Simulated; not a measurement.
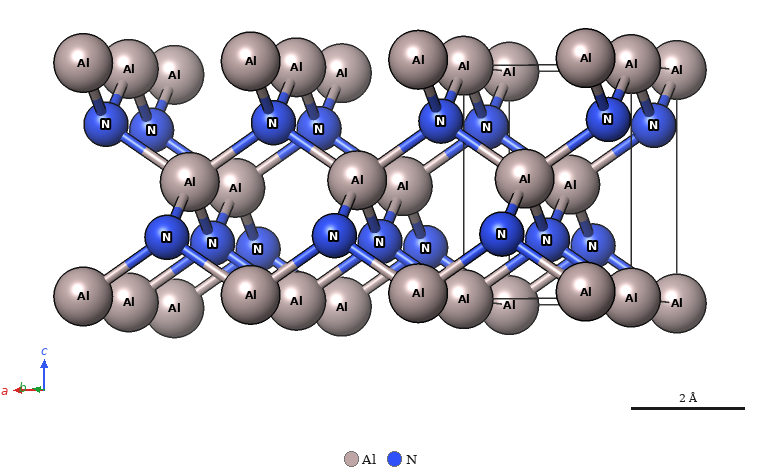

Fig. 1: The input geometry (ball-and-stick view of the cell 2 times as large as that of the calculation, set on its symmetry axes, repeated 3 × 2 × 1, seen at an oblique angle). Near neighbours in the crystal (not all of them lie inside the picture): Al has 4 N at 1.86 Å; N has 4 Al at 1.86 Å.

Band-structure calculation of AlN

AlN (I-4m2, 2 atoms in the cell), computed with DFT, r2SCAN, plane waves, PAW, no spin polarisation.

The structure derives from a Materials Project entry. The geometry comes from this level: r2SCAN (a point of a series of strains). It belongs to a series of runs on one base structure; here: uniaxial_y strain -4.8%.

The program's output:
```
scf.n_extra_bands = 4 over 4 filled bands (N_el = 8.0): the run solves 8 bands
Engine: dft, x86_64-unknown-linux-gnu
Pseudopotentials: kind: paw
Pseudopotential: Al, paw, valence charge 3, recommended cutoff 500 eV (meta_gga), Al.paw
Pseudopotential: N, paw, valence charge 5, recommended cutoff 500 eV (meta_gga), N.paw
Functional definition: r2SCAN
  parameter k0 = 0.174
  parameter k1 = 0.065
  parameter a1 = 4.9479
  exchange = r2scan_x(k0 = k0, k1 = k1, a1 = a1)
  correlation = r2scan_c
Crystal: 2 atoms, lattice volume = 19.856 Å³
Basis set: ecut = 500 eV, 515 PW (Γ), exchange–correlation on 96×96×96 points (64 copies of the dense FFT grid, shifted against one another)
Bands: 8, of which v1, the nominal top of the filled ones, is band 4 counted from 1 (3 counted from 0)
Symmetry: 8 space group operations
Space group: I-4m2 (ITA 119), of the structure as read, at distance tolerance 2.7e-5 Å
k-points: 102 of 1000 (time reversal used)
Non-local potential: Al, projectors of the file, l = 0: 2, l = 1: 2, l = 2: 1
Non-local potential: N, projectors of the file, l = 0: 2, l = 1: 2, l = 2: 1
PAW form: soft (Blöchl's): semilocal exchange-correlation on the pseudo side does not see the compensation charge
PAW frozen core: Al, regenerated for the run's functional (the file was generated under x = pbe(κ = 0.804, μ = 0.2195149727645171), c = pbe(β = 0.06672455060314922))
PAW frozen core: N, regenerated for the run's functional (the file was generated under x = pbe(κ = 0.804, μ = 0.2195149727645171), c = pbe(β = 0.06672455060314922))
PAW one-centre angular grid: Al, 302 points (default); XC on 160 Gauss nodes
PAW one-centre angular grid: N, 302 points (default); XC on 160 Gauss nodes
Initial density: superposition of atomic densities (neutral atoms: chi_scale 0, normalization atom), corrected by the library's trained network
Initial wavefunctions: pseudopotential atomic-orbital guess
Functional: x = r2scan, c = r2scan; τ floored in thin density (d = 2e-4 eV/Å³)
SCF iter   1: F=—  HF=-928.314510 eV  |F-HF|=—  |Δ(HF+E_count)|=         —  Δρ=6.96e-3  dr2=1.01e-2  dr2_τ=1.77e-1  ethr=1.77e-3  ⟨swp⟩=5.0  Hψ=5444  notcnv=0  defer=56
preconditioner: auto → none  [insulator: Δε(μ)=3.732 eV  Ē_g=17.052 eV  n_scr=0 (ndim 8)  ℏωp=23.6 eV  f_vac=0.000  ε∞_Penn≈2.9]
SCF iter   2: F=—  HF=-928.390511 eV  |F-HF|=—  |Δ(HF+E_count)|=   7.60e-2  Δρ=4.61e-3  dr2=1.89e-3  dr2_τ=1.72e-4  ethr=1.26e-4  ⟨swp⟩=2.4  Hψ=2284  notcnv=0  defer=202
SCF iter   3: F=—  HF=-928.390334 eV  |F-HF|=—  |Δ(HF+E_count)|=   1.78e-4  Δρ=9.04e-4  dr2=9.61e-5  dr2_τ=2.95e-5  ethr=2.36e-5  ⟨swp⟩=2.0  Hψ=1020  notcnv=0  defer=204
SCF iter   4: F=—  HF=-928.390322 eV  |F-HF|=—  |Δ(HF+E_count)|=   1.13e-5  Δρ=1.61e-4  dr2=5.19e-6  dr2_τ=3.26e-7  ethr=1.20e-6  ⟨swp⟩=2.9  Hψ=1362  notcnv=0  defer=200
SCF iter   5: F=—  HF=-928.390321 eV  |F-HF|=—  |Δ(HF+E_count)|=   1.19e-6  Δρ=6.45e-5  dr2=9.71e-7  dr2_τ=6.30e-8  ethr=6.49e-8  ⟨swp⟩=2.1  Hψ=1182  notcnv=0  defer=105
SCF iter   6: F=—  HF=-928.390321 eV  |F-HF|=—  |Δ(HF+E_count)|=   8.83e-8  Δρ=2.58e-5  dr2=1.55e-7  dr2_τ=2.31e-9  ethr=1.21e-8  ⟨swp⟩=1.9  Hψ=1084  notcnv=0  defer=145
SCF iter   7: F=-928.390321 eV  HF=-928.390321 eV  |F-HF|=5.01e-9  |Δ(HF+E_count)|=   2.35e-8  Δρ=6.13e-6  dr2=8.73e-9  dr2_τ=1.64e-10  ethr=1.25e-9  ⟨swp⟩=6.1  Hψ=4102  notcnv=0
SCF 1 converged in 7 iterations: F = -928.390321 eV  dr2 = 8.73e-9
  greatest PAW one-centre occupation: 0.797 electrons in one spin orbital (limit 2), on the N atom at site 1 (counted from 0), in its partial waves of l = 0
NSCF: frozen V_eff on 7 k-points
SCF converged after 7 iterations
Free energy (F): -928.390321 eV
Harris-Foulkes:  -928.390321 eV  (|F-HF|=5.01e-9)
Internal energy: -928.390321 eV  (E = F + TS)
E sigma→0 (E₀):  -928.390321 eV
Fermi energy:    7.351821 eV
--- Per-component energies (eV) ---
  E_band       = 14.898359
  E_kinetic    = 162.707605
  E_local      = -218.899419  (includes V_loc(G=0)·N_el)
  E_nonlocal   = 54.824983
  E_hartree    = 76.879934
  E_xc         = -99.493532
  E_vxc        = -119.986423  (∫ρ·V_xc dr)
  E_paw        = -602.824955  (= ΣΔE_a)
  E_vpaw       = -23.913371  (= ΣTr[D̂ρ^β])
  E_aug_tail   = 0.000019  (compensation charges beyond the density's cutoff)
  E_vtau       = 6.406581  (kinetic-family band-sum trace: ∫τ·v_τ [+ j·A + Jᵃ·Aᵃ] dr)
  E_ewald      = -301.495283
  E_core_change = -0.089673  (= ΣΔE_core)
  E_smearing   = -0.000000  (= −TS)
  E_closure    = -0.000000  (closes the sum)
  Σ components = -928.390321   (vs F -928.390321, Δ=0.00e0)
--- Forces (eV/Å), atoms counted from 1 ---
  atom   1  Al    -0.00000000     0.00000000     0.00000000
  atom   2  N      0.00000000     0.00000000    -0.00000000
  max |Σ_I F_I| component: 1.53e-16 eV/Å
--- Stress (GPa, compression-positive) ---
        9.233767      -0.000000       0.000000
       -0.000000      15.029828       0.000000
        0.000000       0.000000       9.233767
  P = ⅓ Tr σ = 11.1658 GPa (111.658 kbar)
--- Band table (eV; the first three rows and the last of 102) ---
  k-point 0: bands = ["-8.8100", "7.1589", "7.1589", "7.3518", "12.5185", "21.2204", "21.2851", "21.2851"]
  k-point 1: bands = ["-8.6549", "6.4097", "7.0896", "7.2546", "13.1734", "20.8236", "21.3644", "21.4634"]
  k-point 2: bands = ["-8.2139", "4.7484", "6.9169", "7.1542", "14.3432", "19.9419", "20.8971", "21.6076"]
  k-point 101: bands = ["-5.8354", "2.4364", "5.0724", "5.0724", "11.0616", "16.4931", "23.7283", "24.4897"]
```

File bands.tsv:
```
# k_distance	band_0	band_1	band_2	band_3	band_4	band_5	band_6	band_7
# fermi_ev = 7.351821
# lock_threshold_ev = 1e-6
# [0, 0, 0] at k_distance = 0.000000
# [-0.5, -0.5, 0] at k_distance = 1.437881
# [-0.375, -0.375, 0.25] at k_distance = 1.959251
# [-0.375, 0, 0.375] at k_distance = 2.847340
# [0, 0, 0.5] at k_distance = 3.757763
# [-0.5, -0.25, 0.25] at k_distance = 4.800503
# [0.5, 0, 0.5] at k_distance = 7.006427
# levels_relative_to = fermi_ev
# free_energy_ev = -928.390321
# largest_residual_norms_ev = 1.875e-4 3.139e-4 3.919e-4 4.508e-4 8.173e-4 9.497e-4 6.837e-4 1.019e-3
0.000000	-16.161836	-0.192965	-0.192965	0.000000	5.166706	13.868561	13.933297	13.933297
1.437881	-13.412106	-5.394311	-1.846086	-1.842232	3.943756	9.918723	15.406190	16.783609
1.959251	-13.396706	-4.671765	-3.892572	-1.426112	5.968080	11.395370	14.426643	15.556910
2.847340	-13.281304	-4.257079	-3.977273	-1.845216	5.554785	10.803490	15.240174	15.337508
3.757763	-14.007333	-6.234830	-0.839514	-0.419129	8.424247	11.049489	11.662401	12.759844
4.800503	-13.253415	-4.107722	-3.612998	-2.892424	6.536559	12.278120	12.831345	13.990183
7.006427	-13.187266	-4.915410	-2.279425	-2.279425	3.709730	9.141298	16.376528	17.137896
```

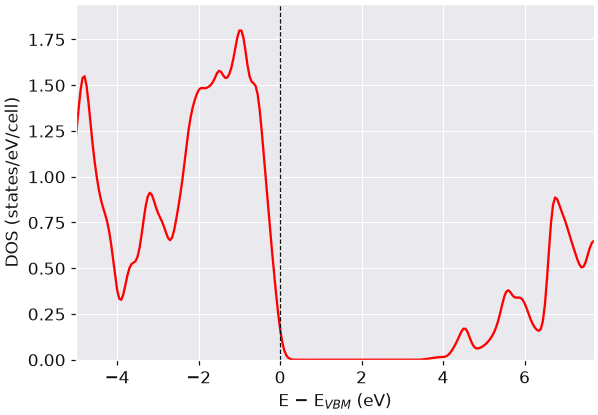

Fig. 2: Density of states (the curve is built from the levels of the k mesh with Gaussians 0.3 eV wide, which also blur the band edges), with energies from the valence-band top. There is a gap of 3.71 eV on the k-point mesh. Small ripples come from the finite k-point mesh.

This output came from the following input.

Input file:
```yaml
crystal:
  lattice:
    - [0.0, 2.0797839241, 2.184876483]
    - [2.184876483, 0.0, 2.184876483]
    - [2.184876483, 2.0797839241, 0.0]
  atoms:
    - { symbol: Al, position: [0.0, 0.0, 0.0] }
    - { symbol: "N", position: [0.75, 0.75, 0.75] }
kpoints:
  mp_grid: { grid: [10, 10, 10] }
  band_path:
    path:
      - [0.0, 0.0, 0.0]
      - [-0.5, -0.5, 0.0]
      - [-0.375, -0.375, 0.25]
      - [-0.375, 0.0, 0.375]
      - [0.0, 0.0, 0.5]
      - [-0.5, -0.25, 0.25]
      - [0.5, 0.0, 0.5]
    npoints: 1
hamiltonian:
  xc: r2scan
scf:
  occupations: { method: fixed }
  n_extra_bands: 4
output:
  forces: true
  stress: true
  eigenvalues: true
```

Launched with:
```bash
dft run input.yaml --threads 4 --pin off --max-ram 5529MiB --backend cpu --events-out ev --progress --plain --runs-dir out
```

Results in brief:

```csv
quantity,value
outcome,converged
space group (tolerance 0.01 Å),I-4m2 (119)
electrons treated,8
free energy,−928.3903 eV
Fermi energy,7.352 eV
gap on the k-point mesh,3.71 eV
pressure,11.17 GPa
largest force (length of the vector),under 0.001 eV/Å
hardware,"4 threads of Intel Xeon (Granite Rapids), 192 GiB of memory available, shared host"
wall time,0.8 s (CPU time 2.6 s)
peak memory,0.41 GiB
```

Remarks:

The cell is under a pressure of 11.2 GPa at this level, so it is not at its volume of zero pressure.
